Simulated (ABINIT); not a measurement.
Run report: Ni, single-point calculation

- system: Ni (P6₃/mmc, 2 atoms in the cell)
- method: Kohn-Sham DFT of a periodic cell, BLYP, JTH PAW PBE v2.0, spin-polarised (ABINIT 10.8.3)

The structure derives from a Materials Project entry.

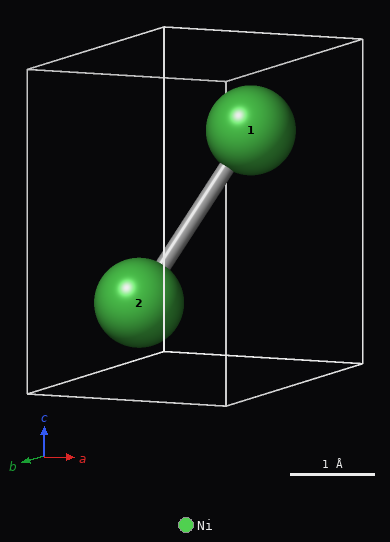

*The structure as given in the input (ball-and-stick view of the cell of the calculation, seen at an oblique angle; atoms are numbered from 1 in the order of the input). An atom can appear more than once, as a periodic image.*

Near neighbours in the periodic cell (some may lie outside the picture): Ni has 12 Ni at 2.45 to 2.48 Å.

**Input**
```
# Pseudopotentials
pp_dirpath "./"
pseudos "Ni.GGA_PBE-JTH.xml"

# Structure
acell 4.6260928237 4.6260928238 7.6964908656
rprim
     1.0000000000     0.0000000000     0.0000000000
    -0.5000000000     0.8660254038     0.0000000000
     0.0000000000     0.0000000000     1.0000000000
ntypat 1
znucl 28
natom 2
typat 1 1
xred
     0.6666666667     0.3333333333     0.7500000000
     0.3333333333     0.6666666667     0.2500000000

# Plane-wave basis
ecut 49.0
pawecutdg 73.5
pawxcdev 0

# k points
kptopt 1
ngkpt 8 8 5
nshiftk 1
shiftk 0.0 0.0 0.0

# Exchange and correlation
ixc -106131

# Bands and occupations
nband 23
occopt 3
tsmear 0.00183747

# Spin
nsppol 2
spinat
     0.0000000000     0.0000000000     1.0000000000
     0.0000000000     0.0000000000     1.0000000000

# SCF cycle
nstep 100
tolvrs 1.0e-9

# Output
iomode 3
prtwf 0
prtden 0
prteig 0
prtebands 0
```

Command:
```bash
abinit run.abi > log 2>&1
```

**Log**
```
.Version 10.8.3 of ABINIT
 Symmetries : space group P6_3/m m c (#194); Bravais hP (primitive hexag.)
================================================================================
 Values of the parameters that define the memory need of the present run
     intxc =       0    ionmov =       0      iscf =      17    lmnmax =      18
     lnmax =       6     mgfft =      50  mpssoang =       3    mqgrid =    3001
     natom =       2  nloc_mem =       2    nspden =       2   nspinor =       1
    nsppol =       2      nsym =      24    n1xccc =       1    ntypat =       1
    occopt =       3   xclevel =       2
       mpw =        2376          nfft =       45000          nkpt =          30
 PAW method is used; the additional fine FFT grid is defined by:
   mgfftf=        60    nfftf =     77760
================================================================================
================================================================================

--------------------------------------------------------------------------------
------------- Echo of variables that govern the present computation ------------
--------------------------------------------------------------------------------
 -outvars: echo values of preprocessed input variables --------
            acell      4.6260928237E+00  4.6260928238E+00  7.6964908656E+00 Bohr
              amu      5.86900000E+01
             ecut      4.90000000E+01 Hartree
              ixc     -106131
         kptrlatt        8    0    0      0    8    0      0    0    5
          kptrlen      3.70087426E+01
            natom           2
            nband          23
            ngfft          30      30      50
          ngfftdg          36      36      60
             nkpt          30
           nspden           2
           nsppol           2
            nstep         100
             nsym          24
           ntypat           1
           occopt           3
        pawecutdg      7.35000000E+01 Hartree
         pawxcdev           0
           prtden           0
        prtebands           0
           prteig           0
            prtwf           0
            rprim      1.0000000000E+00  0.0000000000E+00  0.0000000000E+00
                      -5.0000000000E-01  8.6602540380E-01  0.0000000000E+00
                       0.0000000000E+00  0.0000000000E+00  1.0000000000E+00
          spgroup         194
           spinat      0.0000000000E+00  0.0000000000E+00  1.0000000000E+00
                       0.0000000000E+00  0.0000000000E+00  1.0000000000E+00
           tolvrs      1.00000000E-09
           tsmear      1.83747000E-03 Hartree
            typat      1  1
           useylm           1
           xangst      1.2240114481E+00  7.0668333907E-01  3.0546056754E+00
                      -1.7639245558E-11  1.4133666781E+00  1.0182018918E+00
            xcart      2.3130464118E+00  1.3354379686E+00  5.7723681492E+00
                      -3.3333343172E-11  2.6708759372E+00  1.9241227164E+00
             xred      6.6666666667E-01  3.3333333333E-01  7.5000000000E-01
                       3.3333333333E-01  6.6666666667E-01  2.5000000000E-01
            znucl       28.00000

================================================================================

 chkinp: Checking input parameters for consistency.

================================================================================
== DATASET  1 ==================================================================

--- !DatasetInfo
iteration_state: {dtset: 1, }
dimensions: {natom: 2, nkpt: 30, mband: 23, nsppol: 2, nspinor: 1, nspden: 2, mpw: 2376, }
cutoff_energies: {ecut:  49.0, pawecutdg:  73.5, }
electrons: {nelect:   3.60000000E+01, charge:   0.00000000E+00, occopt:   3.00000000E+00, tsmear:   1.83747000E-03, }
meta: {optdriver: 0, ionmov: 0, optcell: 0, iscf: 17, paral_kgb: 0, }
...

 Real(R)+Recip(G) space primitive vectors, cartesian coordinates (Bohr,Bohr^-1):
 R(1)=  4.6260928  0.0000000  0.0000000  G(1)=  0.2161651  0.1248030  0.0000000
 R(2)= -2.3130464  4.0063139  0.0000000  G(2)=  0.0000000  0.2496060  0.0000000
 R(3)=  0.0000000  0.0000000  7.6964909  G(3)=  0.0000000  0.0000000  0.1299293
 Unit cell volume ucvol=  1.4264353E+02 bohr^3
 Angles (23,13,12)=  9.00000000E+01  9.00000000E+01  1.20000000E+02 degrees

 Coarse grid specifications (used for wave-functions):

 getcut: wavevector=  0.0000  0.0000  0.0000  ngfft=  30  30  50
         ecut(hartree)=     49.000   => boxcut(ratio)=   2.05952

 Fine grid specifications (used for densities):

 getcut: wavevector=  0.0000  0.0000  0.0000  ngfft=  36  36  60
         ecut(hartree)=     73.500   => boxcut(ratio)=   2.01641

--- Pseudopotential description ------------------------------------------------
- pspini: atom type   1  psp file is ./Ni.GGA_PBE-JTH.xml
 Pseudopotential format is: paw10
 basis_size (lnmax)=  6 (lmn_size= 18), orbitals=   0   0   1   1   2   2
 Spheres core radius: rc_sph= 1.81432190
 Shapefunction is SIN type: shapef(r)=[sin(pi*r/rshp)/(pi*r/rshp)]**2
 Radius for shape functions =  1.60094920
 Compensation charge density is not taken into account in XC energy/potential

   1.58344200E+03                                ecore*ucvol(ha*bohr**3)
--------------------------------------------------------------------------------

================================================================================

--- !BeginCycle
iteration_state: {dtset: 1, }
solver: {iscf: 17, nstep: 100, nline: 4, wfoptalg: 10, }
tolerances: {tolvrs: 1.00E-09, }
...

     iter   Etot(hartree)      deltaE(h)  residm     nres2   difmagsph maxmagsph
 ETOT  1  -340.36517164267    -3.404E+02 4.774E+00 6.956E+01 2.840E-01 2.840E-01
 ETOT  2  -341.86989367194    -1.505E+00 2.502E-02 2.660E+02 7.821E-02 3.622E-01
 ETOT  3  -341.69674178171     1.732E-01 3.468E-02 1.350E+00 2.584E-01 6.206E-01
 ETOT  4  -341.69878022867    -2.038E-03 2.302E-02 9.355E+00 4.401E-03 6.162E-01
 ETOT  5  -341.69473943813     4.041E-03 2.471E-03 1.523E+00 4.119E-02 6.574E-01
 ETOT  6  -341.69430032058     4.391E-04 5.958E-03 4.299E-01 1.950E-02 6.769E-01
 ETOT  7  -341.69410433887     1.960E-04 1.729E-03 1.684E-03 1.388E-02 6.908E-01
 ETOT  8  -341.69410737766    -3.039E-06 5.972E-04 1.131E-03 2.776E-03 6.936E-01
 ETOT  9  -341.69410688358     4.941E-07 2.546E-04 5.049E-06 7.618E-04 6.928E-01
 ETOT 10  -341.69410688280     7.808E-10 2.118E-04 1.203E-06 5.376E-05 6.928E-01
 ETOT 11  -341.69410688422    -1.418E-09 8.692E-05 2.077E-07 4.984E-05 6.928E-01
 ETOT 12  -341.69410688433    -1.106E-10 1.559E-04 2.663E-08 4.255E-06 6.928E-01
 ETOT 13  -341.69410688438    -4.724E-11 4.828E-05 9.909E-09 5.373E-06 6.928E-01
 ETOT 14  -341.69410688437     4.093E-12 1.141E-04 2.267E-10 4.024E-07 6.928E-01

 At SCF step   14       nres2   =  2.27E-10 < tolvrs=  1.00E-09 =>converged.

 Cartesian components of stress tensor (hartree/bohr^3)
  sigma(1 1)= -6.50844180E-04  sigma(3 2)=  0.00000000E+00
  sigma(2 2)= -6.50844186E-04  sigma(3 1)=  0.00000000E+00
  sigma(3 3)= -5.34774504E-04  sigma(2 1)=  9.63123637E-13

--- !ResultsGS
iteration_state: {dtset: 1, }
comment   : Summary of ground state results
lattice_vectors:
- [  4.6260928,   0.0000000,   0.0000000, ]
- [ -2.3130464,   4.0063139,   0.0000000, ]
- [  0.0000000,   0.0000000,   7.6964909, ]
lattice_lengths: [   4.62609,    4.62609,    7.69649, ]
lattice_angles: [ 90.000,  90.000, 120.000, ] # degrees, (23, 13, 12)
lattice_volume:   1.4264353E+02
convergence: {deltae:  4.093E-12, res2:  2.267E-10, residm:  1.141E-04, diffor: null, }
etotal    :  -3.41694107E+02
entropy   :   0.00000000E+00
fermie    :   4.57628079E-01
cartesian_stress_tensor: # hartree/bohr^3
- [ -6.50844180E-04,   9.63123637E-13,   0.00000000E+00, ]
- [  9.63123637E-13,  -6.50844186E-04,   0.00000000E+00, ]
- [  0.00000000E+00,   0.00000000E+00,  -5.34774504E-04, ]
pressure_GPa:   1.8010E+01
xred      :
- [  6.6667E-01,   3.3333E-01,   7.5000E-01, Ni]
- [  3.3333E-01,   6.6667E-01,   2.5000E-01, Ni]
cartesian_forces: # hartree/bohr
- [  2.32822412E-28,   2.90573250E-39,  -0.00000000E+00, ]
- [ -2.32822412E-28,  -2.90573250E-39,  -0.00000000E+00, ]
force_length_stats: {min:   2.32822412E-28, max:   2.32822412E-28, mean:   2.32822412E-28, }
...

 Integrated electronic and magnetization densities in atomic spheres:
 ------------------------------------------------------------------------------------------------------------
 Radius=ratsph(iatom), smearing ratsm=  0.0000. Diff(up-dn)=approximate z local magnetic moment.
    Atom    Radius    up_density   dn_density  Total(up+dn)  Diff(up-dn)
    1 Ni   1.81432     8.293398     7.600573     15.893971     0.692826
    2 Ni   1.81432     8.293398     7.600573     15.893971     0.692826
 ------------------------------------------------------------------------------------------------------------
  Sum:                16.586797    15.201145     31.787942     1.385651
 Total magnetization (from the atomic spheres):                1.385651
 Total magnetization (exact up - dn):                          1.323129

================================================================================

 ----iterations are completed or convergence reached----

 Mean square residual over all n,k,spin=   13.199E-08; max=  11.411E-05
 reduced coordinates (array xred) for    2 atoms
       0.666666666667      0.333333333333      0.750000000000
       0.333333333333      0.666666666667      0.250000000000
 rms dE/dt=  7.6160E-28; max dE/dt=  5.3853E-28; dE/dt below (all hartree)
    1      -0.000000000000      0.000000000000      0.000000000000
    2       0.000000000000     -0.000000000000      0.000000000000

 cartesian coordinates (angstrom) at end:
    1      1.22401144807277     0.70668333906906     3.05460567542669
    2     -0.00000000001764     1.41336667813813     1.01820189180890

 cartesian forces (hartree/bohr) at end:
    1      0.00000000000000     0.00000000000000    -0.00000000000000
    2     -0.00000000000000    -0.00000000000000    -0.00000000000000
 frms,max,avg= 1.3442008E-28 2.3282241E-28   0.000E+00  0.000E+00  0.000E+00 h/b

 cartesian forces (eV/Angstrom) at end:
    1      0.00000000000000     0.00000000000000    -0.00000000000000
    2     -0.00000000000000    -0.00000000000000    -0.00000000000000
 frms,max,avg= 6.9121585E-27 1.1972210E-26   0.000E+00  0.000E+00  0.000E+00 e/A
 length scales=  4.626092823700  4.626092823800  7.696490865600 bohr
              =  2.448022896163  2.448022896216  4.072807567236 angstroms
 Fermi (or HOMO) energy (hartree) =   0.45763   Average Vxc (hartree)=  -0.47156
 Magnetization (Bohr magneton)=  1.32313031E+00
 Total spin up =  1.86615652E+01   Total spin down =  1.73384348E+01
 Eigenvalues (hartree) for nkpt=  30  k points, SPIN UP:
 kpt#   1, nband= 23, wtk=  0.00313, kpt=  0.0000  0.0000  0.0000 (reduced coord)
  -3.34709   -3.34578   -1.89743   -1.89127   -1.89127   -1.89012   -1.89012   -1.88891
   0.11988    0.27172    0.36142    0.36766    0.36766    0.37733    0.37733    0.39625
   0.39625    0.43108    0.43108    0.44435    0.66155    1.31452    1.38119
      occupation numbers for kpt#   1
   1.00000    1.00000    1.00000    1.00000    1.00000    1.00000    1.00000    1.00000
   1.00000    1.00000    1.00000    1.00000    1.00000    1.00000    1.00000    1.00000
   1.00000    1.00000    1.00000    0.99927    0.00000    0.00000    0.00000
 prteigrs : prtvol=0 or 1, do not print more k-points.

 Eigenvalues (hartree) for nkpt=  30  k points, SPIN DOWN:
 kpt#   1, nband= 23, wtk=  0.00313, kpt=  0.0000  0.0000  0.0000 (reduced coord)
  -3.31532   -3.31397   -1.86752   -1.85996   -1.85996   -1.85876   -1.85876   -1.85868
   0.12004    0.28762    0.38874    0.39370    0.39370    0.40407    0.40407    0.42070
   0.42070    0.44377    0.45707    0.45707    0.67851    1.31148    1.38582
      occupation numbers for kpt#   1
   1.00000    1.00000    1.00000    1.00000    1.00000    1.00000    1.00000    1.00000
   1.00000    1.00000    1.00000    1.00000    1.00000    1.00000    1.00000    1.00000
   1.00000    0.99947    0.57520    0.57520    0.00000    0.00000    0.00000
 prteigrs : prtvol=0 or 1, do not print more k-points.

--- !EnergyTerms
iteration_state     : {dtset: 1, }
comment             : Components of total free energy in Hartree
kinetic             :  5.79971616682533E+01
hartree             :  7.90765317069280E+01
xc                  : -1.32348939924367E+01
Ewald energy        : -2.25636198883345E+02
psp_core            :  1.11006928332796E+01
local_psp           : -2.39304177250043E+02
PAW spherical_terms : -1.16919632273430E+01
internal            : -3.41692847144707E+02
'-kT*entropy'       : -1.26168470627962E-03
total_energy        : -3.41694108829413E+02
total_energy_eV     : -9.29797037333342E+03
...

--- !EnergyTermsDC
iteration_state     : {dtset: 1, }
comment             : '"Double-counting" decomposition of free energy'
band_energy         : -2.84599499064850E+01
Ewald energy        : -2.25636198883345E+02
psp_core            :  1.11006928332796E+01
xc_dc               : -7.51211130902318E+01
PAW spherical_terms : -2.35762761528830E+01
internal            : -3.41692845199665E+02
'-kT*entropy'       : -1.26168470627962E-03
total_energy_dc     : -3.41694106884371E+02
total_energy_dc_eV  : -9.29797032040615E+03
...

--- !EnergyTermsWithPAWCore
iteration_state     : {dtset: 1, }
comment             : 'Components of total free energy, including PAW core contributions'
Total energy        : -3.04221523630226E+03
Total energy DC     : -3.04221523435722E+03
Total energy (eV)   : -8.27828938384292E+04
Total energy DC (eV): -8.27828937855019E+04
...

 Cartesian components of stress tensor (hartree/bohr^3)
  sigma(1 1)= -6.50844180E-04  sigma(3 2)=  0.00000000E+00
  sigma(2 2)= -6.50844186E-04  sigma(3 1)=  0.00000000E+00
  sigma(3 3)= -5.34774504E-04  sigma(2 1)=  9.63123637E-13

-Cartesian components of stress tensor (GPa)         [Pressure=  1.8010E+01 GPa]
- sigma(1 1)= -1.91484969E+01  sigma(3 2)=  0.00000000E+00
- sigma(2 2)= -1.91484970E+01  sigma(3 1)=  0.00000000E+00
- sigma(3 3)= -1.57336091E+01  sigma(2 1)=  2.83360757E-08

== END DATASET(S) ==============================================================
================================================================================

 -outvars: echo values of variables after computation  --------
            acell      4.6260928237E+00  4.6260928238E+00  7.6964908656E+00 Bohr
           etotal     -3.4169410688E+02
            fcart      2.3282241198E-28  2.9057324956E-39 -0.0000000000E+00
                      -2.3282241198E-28 -2.9057324956E-39 -0.0000000000E+00
            rprim      1.0000000000E+00  0.0000000000E+00  0.0000000000E+00
                      -5.0000000000E-01  8.6602540380E-01  0.0000000000E+00
                       0.0000000000E+00  0.0000000000E+00  1.0000000000E+00
           strten     -6.5084417977E-04 -6.5084418588E-04 -5.3477450404E-04
                       0.0000000000E+00  0.0000000000E+00  9.6312363740E-13
           xangst      1.2240114481E+00  7.0668333907E-01  3.0546056754E+00
                      -1.7639245558E-11  1.4133666781E+00  1.0182018918E+00
             xred      6.6666666667E-01  3.3333333333E-01  7.5000000000E-01
                       3.3333333333E-01  6.6666666667E-01  2.5000000000E-01
 Calculation completed.
```

**Results in brief**

- outcome: converged
- space group (tolerance 0.01 Å): P6₃/mmc (194)
- electrons treated: 36
- free energy: −9297.9703 eV
- Fermi energy: 12.453 eV
- gap on the k-point mesh: none (metallic)
- net moment of the cell: 1.32 μB
- pressure: 18.01 GPa
- largest force (length of the vector): under 0.001 eV/Å
- hardware: 1 thread of Arm Neoverse V1, 24 GiB of memory available, shared host
- wall time: 2.1 min
- peak memory: 0.19 GiB

**Remarks**

The cell is under a pressure of 18.0 GPa at this level, so it is not at its volume of zero pressure.
